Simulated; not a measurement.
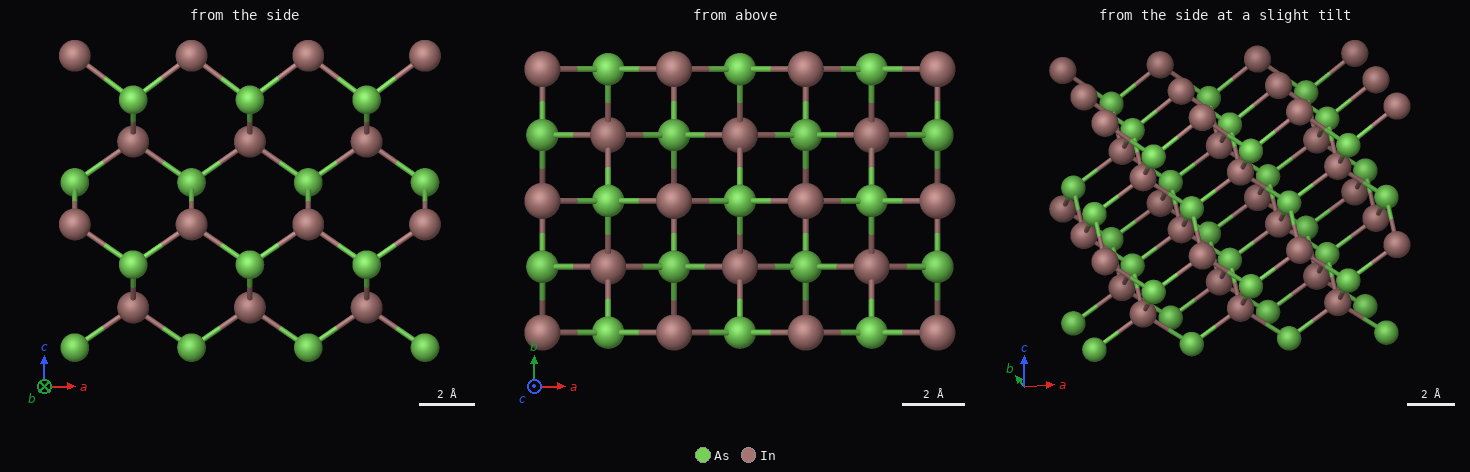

A ball-and-stick picture of a periodic slab, seen from the side, from above and from the side at a slight tilt. The surface normal points up in side views; the vacuum is left out. 3×2 cells are drawn in the plane, with atoms at the edges repeated.

The cell holds 4 In, 4 As. The slab was cut from bulk InAs (F-43m).

> Give the termination of both faces.

The top face ends in In, the bottom face in As. The faces differ, so the slab can carry a dipole.

> What is its extent along the surface normal?

About 11 Å from the lowest to the highest atom.

> Give the sequence of planes from the top.

Eight planes: In / As / In / As / In / As / In / As.

> Give the Miller indices of the face.

(1 0 0).

Run with DFT PBEsol, scalar-relativistic, plane waves, PAW and these settings: cutoff 420 eV, k-point mesh 8×8×1, Gaussian smearing of 0.1 eV, no spin polarisation.

> What work functions does the calculation give?

4.45 eV at the top and 5.74 eV at the bottom.

The initial geometry was a structure as deposited in the Crystallography Open Database, from which, or from its relaxed cell, a slab was cut. The atoms were relaxed in a fixed cell with DFT PBEsol, scalar-relativistic, plane waves, PAW.

The PBEsol relaxation behind this (8 atoms in its input) needed 6.3 min of wall time on one thread of Intel Xeon Platinum 8259CL (Skylake/Cascade Lake), with a peak memory of 1.1 GiB. Launch command: `dft run input.yaml --threads 1 --pin off --max-ram 2560MiB --backend cpu --events-out ev --progress --plain --runs-dir out`. The host was shared with other jobs. The program was a development build.
